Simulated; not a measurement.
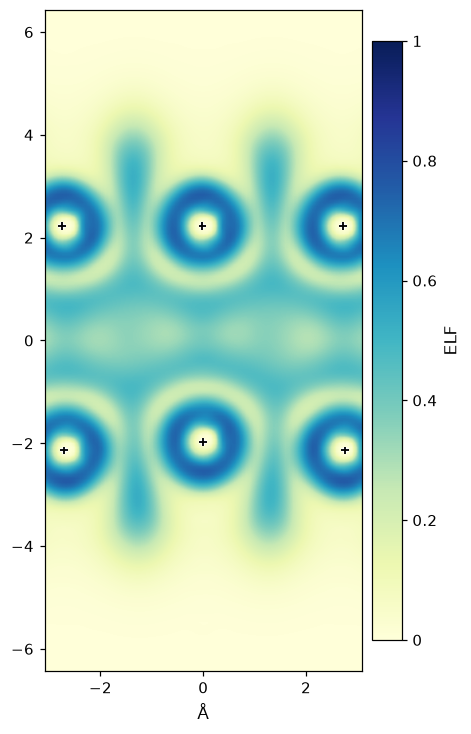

The ELF on a plane through atoms (crosses mark nuclei in the plane).

Computed with DFT PBE, scalar-relativistic, plane waves, PAW.

Candidates:
A. WS2, a = 3.19 Å, b = 3.19 Å, c = 14.62 Å, α = 90.00°, β = 90.00°, γ = 120.00°. Space group P6₃/mmc; a structure from a database of computed crystals, not necessarily the ambient phase.
B. GaAs, a = 4.05 Å, b = 4.05 Å, c = 6.68 Å, α = 90.00°, β = 90.00°, γ = 120.00°. Space group P6₃mc; a structure from a database of computed crystals, not necessarily the ambient phase.
C. W (slab), a = 5.47 Å, b = 8.65 Å, c = 29.05 Å, α = 90.00°, β = 90.00°, γ = 108.43°. Not relaxed (largest force component 1.7 eV/Å).

Which system is this?

Candidate C: W on the (010) plane of the calculation cell, a cut from vacuum to vacuum, which holds W. W–W (2.71 Å): the ELF is about 0.40 at the midpoint. W–W (2.74 Å): the ELF is about 0.40 at the midpoint.

Wall times: PBE cell relaxation (2 runs, 4 to 6 atoms), 5.8 to 13 s each on one thread of AMD EPYC 9R45 (Zen 5); PBE single point (18 atoms), 38 s on 8 threads of Intel Xeon 6975P-C (Granite Rapids). Each time covers all that its run computed. The hosts were shared, and the program was a development build.
